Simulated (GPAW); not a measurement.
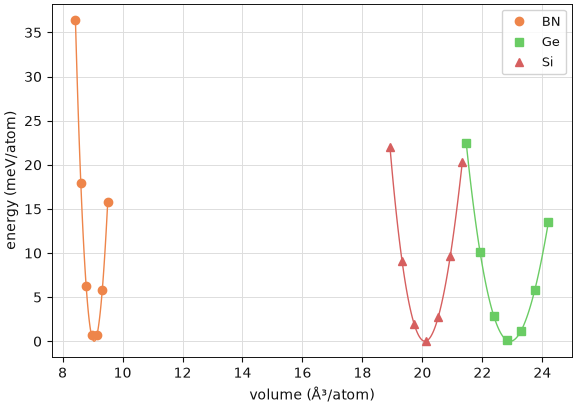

The plot gives the computed energy against volume, with one curve for each compound, for BN, Ge and Si (all in space group P6_3/mmc (No. 194)).

How it was computed, with GPAW 26.7.0: PAW DFT in plane waves, on a grid or in atomic orbitals, no spin polarisation; energies at scaled volumes of the given cell, shape and fractions fixed, counted from the fit's minimum, third-order Birch-Murnaghan fit. Level: PBEsol.

```
       setting                                                value
   occupations                                          Fermi–Dirac
smearing width                                              0.05 eV
    potentials  PAW data sets made by gpaw setup for the functional
```

Settings that differ: BN: wave cutoff 800 eV, k mesh 12×12×4; Ge: wave cutoff 600 eV, k mesh 8×8×4; Si: wave cutoff 600 eV, k mesh 8×8×4.

> Order the curves by fitted equilibrium volume, smallest first.

BN 9.054, Si 20.086, Ge 22.926 Å³/atom.

> Order the curves by fitted bulk modulus, smallest first.

Ge 67.7, Si 93.7, BN 242.3 GPa.

Note: the atomic fractions, and in a volume scan the shape, are frozen while scaling, which makes layered, chain and framework solids too stiff.

Time and hardware: 3 timed runs behind this (PBEsol equation of state; inputs of 4 atoms) took 3.6 to 7.4 min of wall time each, on one thread of Arm Neoverse V1 or Intel Xeon at 2.5 GHz (Skylake/Cascade Lake). The hosts were shared with other jobs, which can slow a run.
